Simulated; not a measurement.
## Run report: TaN, single-point calculation (part 1 of 2)

System: TaN (slab, 24 atoms in the cell).
Method: DFT PBE, scalar-relativistic, plane waves, PAW, no spin polarisation.

The structure derives from an entry of the Crystallography Open Database. It belongs to a series of runs on one base structure; here: the slab at its places in the relaxed adsorbed structure. Figures and captions count atoms from 1; the log counts them from 0 in places.

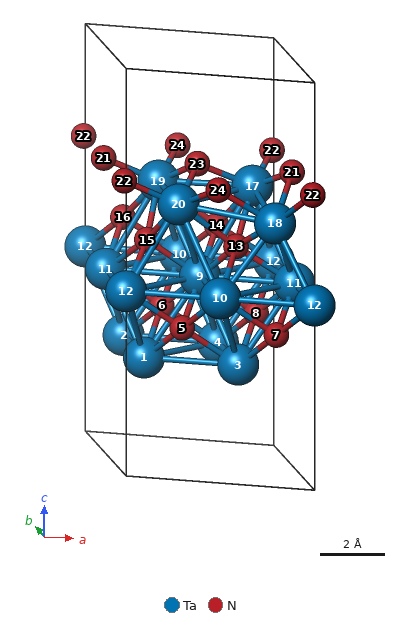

Figure 1. The structure as given in the input (ball-and-stick view of the cell of the calculation, with the vacuum cut short, seen slightly off an axis; atoms are numbered from 1 in the order of the input).

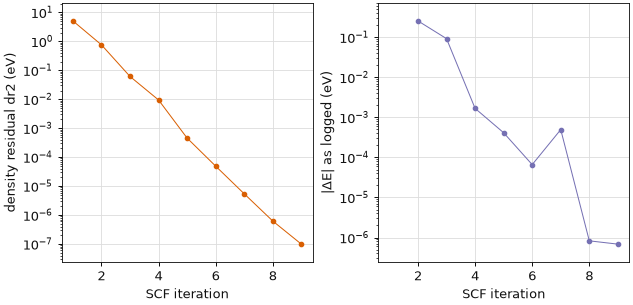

Figure 2. Convergence of the self-consistent field: density residual dr2 and size of the energy change against the SCF iteration. The residual falls at every step.

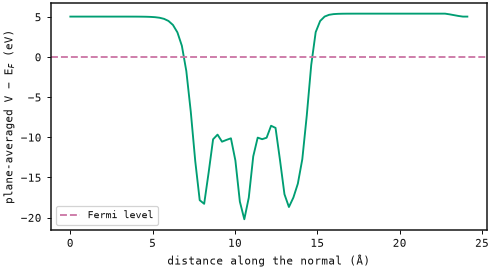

Figure 3. Plane average of the electrostatic potential energy of an electron across the cell, from the Fermi level. The vacuum level lies 5.41 eV above the Fermi level on the upper side and 5.04 eV on the lower.

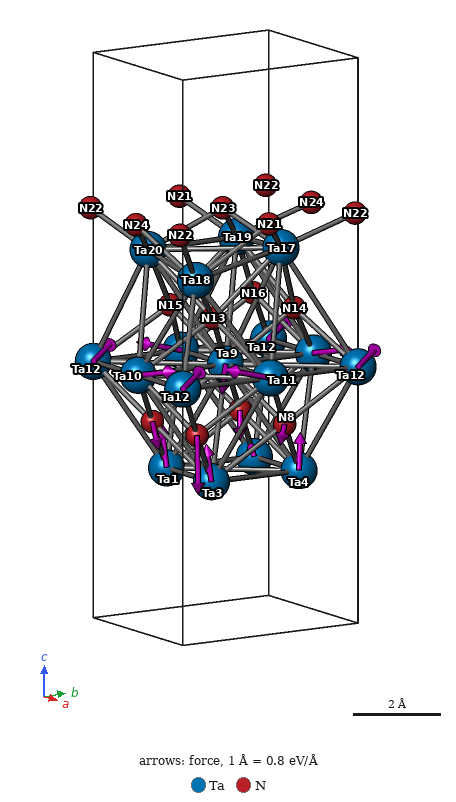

Figure 4. Forces on the atoms as pink arrows (ball-and-stick view of the cell of the calculation, with the vacuum cut short, seen slightly off an axis; atoms are numbered from 1 in the order of the input); the smallest are left out. The largest act on N7 (1.12 eV/Å); Ta12 (1.06 eV/Å); Ta11 (1.02 eV/Å); Ta10 (0.98 eV/Å), among others. The geometry is not a stationary point of this energy.

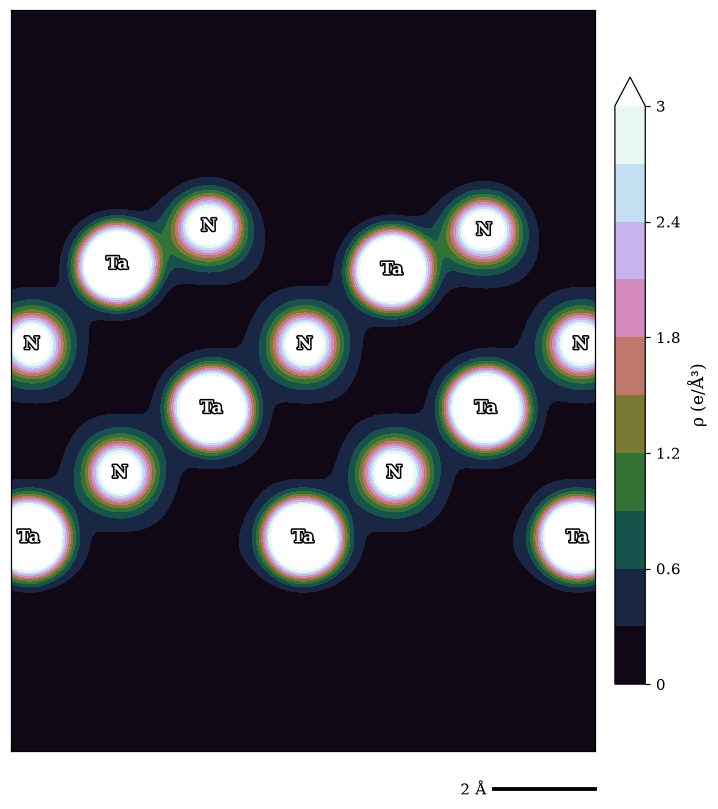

Figure 5. Valence pseudo-density on the (110) plane of the calculation cell, a cut from vacuum to vacuum. The section cuts through Ta and N sites. Ta–N (1.96 Å): ρ at the midpoint is about 1.1 e/Å³. Ta–N (2.21 Å): the density is about 0.55 e/Å³ at the midpoint. Ta–N (2.26 Å): ρ at the midpoint is about 0.49 e/Å³. The density dies away to nearly zero in the vacuum. Core electrons are frozen (PAW), so the fields are smoothed inside the atomic spheres.

The input and output of the run follow.

## The input
```yaml
crystal:
  lattice:
    - [6.246962505, 0.0, 0.0]
    - [-3.1234812525, 5.4100282258, 0.0]
    - [0.0, 0.0, 24.3757794081]
  atoms:
    - { symbol: Ta, position: [0.1666666667, 0.3333333333, 0.3281946339] }
    - { symbol: Ta, position: [0.1666666667, 0.8333333333, 0.3281946339] }
    - { symbol: Ta, position: [0.6666666667, 0.3333333333, 0.3281946339] }
    - { symbol: Ta, position: [0.6666666667, 0.8333333333, 0.3281946339] }
    - { symbol: "N", position: [0.3333333333, 0.1666666667, 0.3805070487] }
    - { symbol: "N", position: [0.3333333333, 0.6666666667, 0.3805070487] }
    - { symbol: "N", position: [0.8333333333, 0.1666666667, 0.3805070487] }
    - { symbol: "N", position: [0.8333333333, 0.6666666667, 0.3805070487] }
    - { symbol: Ta, position: [0.5, 0.5, 0.4328194634] }
    - { symbol: Ta, position: [0.5, 0.0, 0.4328194634] }
    - { symbol: Ta, position: [0.0, 0.5, 0.4328194634] }
    - { symbol: Ta, position: [0.0, 0.0, 0.4328194634] }
    - { symbol: "N", position: [0.6580628609, 0.3463968522, 0.4843412583] }
    - { symbol: "N", position: [0.6562975032, 0.8104739753, 0.4844439426] }
    - { symbol: "N", position: [0.1843032796, 0.3443846237, 0.4844354091] }
    - { symbol: "N", position: [0.1621563324, 0.8295465994, 0.4850438573] }
    - { symbol: Ta, position: [0.8126312914, 0.655586587, 0.5493418542] }
    - { symbol: Ta, position: [0.8251285734, 0.1613933455, 0.5288400676] }
    - { symbol: Ta, position: [0.3135329853, 0.6579029987, 0.546515809] }
    - { symbol: Ta, position: [0.311257023, 0.153829421, 0.5448420125] }
    - { symbol: "N", position: [-0.0119558224, 0.4970924148, 0.5800045905] }
    - { symbol: "N", position: [-0.0117518504, -0.010340454, 0.5799368999] }
    - { symbol: "N", position: [0.4842184547, 0.4910005964, 0.5822944745] }
    - { symbol: "N", position: [0.4880863063, -0.0054078946, 0.5767683961] }
basis:
  ecutwfc: 420
kpoints:
  mp_grid: { grid: [4, 4, 1] }
hamiltonian:
  xc: pbe
scf:
  occupations: { method: gaussian, width: 0.1 }
output:
  forces: true
  eigenvalues: true
  write_density: true
  volumetric_format: npy
efield:
  axis: 3
  dipole_correction: true
  ramp_width: 0.04
```

Launch command:
```bash
dft run input.yaml --threads 4 --pin off --max-ram 10240MiB --backend cpu --events-out ev --progress --plain --runs-dir out
```

## What the program printed
```
Engine: dft, aarch64-unknown-linux-gnu
Pseudopotentials: kind: paw
Pseudopotential: Ta, paw, valence charge 13, recommended cutoff 420 eV (normal), Ta.paw
Pseudopotential: N, paw, valence charge 5, recommended cutoff 420 eV (normal), N.paw
Functional definition: PBE
  parameter kappa = 0.804
  parameter beta = 0.06672455060314922
  exchange = pbe_x(kappa = kappa, mu = beta*pi^2/3)
  correlation = pbe_c(beta = beta)
Crystal: 24 atoms, lattice volume = 823.810 Å³
Basis set: ecut = 420 eV, 16173 PW (Γ), exchange–correlation on 90×90×360 points (8 copies of the dense FFT grid, shifted against one another)
Bands: 132, of which v1, the nominal top of the filled ones, is band 108 counted from 1 (107 counted from 0)
Symmetry: 1 space group operations
Space group: P1 (ITA 1), of the structure as read, at distance tolerance 9.4e-5 Å
k-points: 10 of 16 (time reversal used)
Non-local potential: Ta, projectors of the file, l = 0: 3, l = 1: 2, l = 2: 2, l = 3: 1
Non-local potential: N, projectors of the file, l = 0: 2, l = 1: 2, l = 2: 1
PAW form: soft (Blöchl's): semilocal exchange-correlation on the pseudo side does not see the compensation charge
PAW one-centre angular grid: Ta, 590 points (default); XC on 64 Gauss nodes
PAW one-centre angular grid: N, 110 points (default); XC on 64 Gauss nodes
Initial density: superposition of atomic densities (neutral atoms: chi_scale 0, normalization atom), corrected by the library's trained network
Initial wavefunctions: pseudopotential atomic-orbital guess
Functional: x = pbe(κ = 0.804, μ = 0.2195149727645171), c = pbe(β = 0.06672455060314922)
SCF iter   1: F=—  HF=-123808.020457 eV  |F-HF|=—  |Δ(HF+E_count)|=         —  Δρ=9.89e-3  dr2=5.08e0  ethr=1.77e-3  p=0.148 e·Å  D=3.25e-2 V/Å  ΔV_dip=-0.79 eV  dr2_dipole=1.56e0  V_vac-E_F(+/−)=4.80/5.60 eV  ⟨swp⟩=9.3  Hψ=6640  notcnv=0
efield: sawtooth ramp at fractional position 0.9352 (placed from the atoms, in the widest stretch of the axis that holds none; the zero of the levels goes with the place), width 0.0400; the density the first Hamiltonian is built on has a dipole p = 0.148 e·Å; the dipole correction subtracts the counter field D = 3.25e-2 V/Å, which shifts the + side's vacuum level by -0.79 eV against the − side's; the planar-averaged density in the ramp window peaks in size at 4.5e-6 e/Å³
preconditioner: auto → LDOS  [metal: Δε(μ)=0.029 eV  Ē_g=8.605 eV  σ=0.100 eV  W_gap=0.16  n_scr=148 (ndim 8)  ℏωp=14.2 eV  f_vac=0.603  D(μ)=9.86/eV (n_scr^D=52)  β→1.0]
SCF iter   2: F=—  HF=-123807.763218 eV  |F-HF|=—  |Δ(HF+E_count)|=   2.57e-1  Δρ=5.67e-3  dr2=7.56e-1  ethr=1.77e-3  p=-0.106 e·Å  D=-2.33e-2 V/Å  ΔV_dip=0.57 eV  dr2_dipole=6.39e-2  V_vac-E_F(+/−)=5.52/4.95 eV  ⟨swp⟩=2.8  Hψ=1916  notcnv=0  defer=170
SCF iter   3: F=—  HF=-123807.670590 eV  |F-HF|=—  |Δ(HF+E_count)|=   9.26e-2  Δρ=1.40e-3  dr2=6.12e-2  ethr=3.50e-4  p=-0.052 e·Å  D=-1.14e-2 V/Å  ΔV_dip=0.28 eV  dr2_dipole=1.31e-2  V_vac-E_F(+/−)=5.37/5.09 eV  ⟨swp⟩=2.2  Hψ=1797  notcnv=0  defer=170
SCF iter   4: F=—  HF=-123807.668911 eV  |F-HF|=—  |Δ(HF+E_count)|=   1.68e-3  Δρ=4.96e-4  dr2=9.42e-3  ethr=2.83e-5  p=-0.063 e·Å  D=-1.37e-2 V/Å  ΔV_dip=0.33 eV  dr2_dipole=2.64e-3  V_vac-E_F(+/−)=5.39/5.06 eV  ⟨swp⟩=2.0  Hψ=1629  notcnv=0  defer=170
SCF iter   5: F=—  HF=-123807.668497 eV  |F-HF|=—  |Δ(HF+E_count)|=   4.14e-4  Δρ=1.45e-4  dr2=4.55e-4  ethr=4.36e-6  p=-0.068 e·Å  D=-1.50e-2 V/Å  ΔV_dip=0.37 eV  dr2_dipole=1.24e-4  V_vac-E_F(+/−)=5.41/5.04 eV  ⟨swp⟩=2.7  Hψ=1688  notcnv=0  defer=170
SCF iter   6: F=—  HF=-123807.668563 eV  |F-HF|=—  |Δ(HF+E_count)|=   6.62e-5  Δρ=6.53e-5  dr2=4.89e-5  ethr=2.11e-7  p=-0.069 e·Å  D=-1.51e-2 V/Å  ΔV_dip=0.37 eV  dr2_dipole=1.33e-7  V_vac-E_F(+/−)=5.41/5.04 eV  ⟨swp⟩=3.2  Hψ=2571  notcnv=0  defer=170
SCF iter   7: F=—  HF=-123807.668067 eV  |F-HF|=—  |Δ(HF+E_count)|=   4.96e-4  Δρ=2.14e-5  dr2=5.42e-6  ethr=2.27e-8  p=-0.068 e·Å  D=-1.50e-2 V/Å  ΔV_dip=0.37 eV  dr2_dipole=7.35e-8  V_vac-E_F(+/−)=5.40/5.04 eV  ⟨swp⟩=2.5  Hψ=2140  notcnv=0  defer=169
SCF iter   8: F=—  HF=-123807.668068 eV  |F-HF|=—  |Δ(HF+E_count)|=   8.27e-7  Δρ=7.18e-6  dr2=6.21e-7  ethr=2.51e-9  p=-0.069 e·Å  D=-1.50e-2 V/Å  ΔV_dip=0.37 eV  dr2_dipole=6.73e-8  V_vac-E_F(+/−)=5.40/5.04 eV  ⟨swp⟩=2.5  Hψ=2237  notcnv=0  defer=169
SCF iter   9: F=-123807.668068 eV  HF=-123807.668068 eV  |F-HF|=1.53e-7  |Δ(HF+E_count)|=   6.84e-7  Δρ=2.53e-6  dr2=9.90e-8  ethr=4.63e-11  p=-0.069 e·Å  D=-1.51e-2 V/Å  ΔV_dip=0.37 eV  dr2_dipole=8.34e-9  V_vac-E_F(+/−)=5.40/5.04 eV  ⟨swp⟩=17.7  Hψ=7898  notcnv=0
SCF 1 converged in 9 iterations: F = -123807.668068 eV  dr2 = 9.90e-8
  greatest PAW one-centre occupation: 0.999 electrons in one spin orbital (limit 2), on the Ta atom at site 16 (counted from 0), in its partial waves of l = 0
SCF converged after 9 iterations
Free energy (F): -123807.668068 eV
Harris-Foulkes:  -123807.668068 eV  (|F-HF|=1.53e-7)
Internal energy: -123807.597960 eV  (E = F + TS)
E sigma→0 (E₀):  -123807.633014 eV
Entropy (-TS):   -0.070108 eV (-2.921 meV/atom)
Fermi energy:    3.009451 eV
Dipole field:    D = -0.015117 V/Å  (p = -0.068821 e·Å, saw-weighted, corrected)
Work function:   Φ+ = 5.4056 eV   Φ− = 5.0371 eV
Levels:          The Fermi level and band energies are counted from a zero that moves with the ramp; work functions are not
--- Per-component energies (eV) ---
  E_band       = -4408.829576
  E_kinetic    = 5953.639930
  E_local      = -247689.324763  (includes V_loc(G=0)·N_el)
  E_nonlocal   = 716.674143
  E_hartree    = 120778.096635
  E_xc         = -3339.767371
  E_vxc        = -3361.545232  (∫ρ·V_xc dr)
  E_paw        = -102285.233150  (= ΣΔE_a)
  E_vpaw       = -1583.874433  (= ΣTr[D̂ρ^β])
  E_aug_tail   = 0.002666  (compensation charges beyond the density's cutoff)
  E_efield     = 0.000520  (sawtooth field / dipole correction)
  E_vefield    = -0.610484  (∫n·V_field dr)
  E_ewald      = 102058.313429
  E_smearing   = -0.070108  (= −TS)
  E_closure    = -0.000000  (closes the sum)
  Σ components = -123807.668068   (vs F -123807.668068, Δ=0.00e0)
```

Timing: the PBE single point behind this (24 atoms in its input) took 34 s on 4 threads of Arm Neoverse V1, with a peak memory of 2.4 GiB. The host was shared with other jobs. The program was a development build.
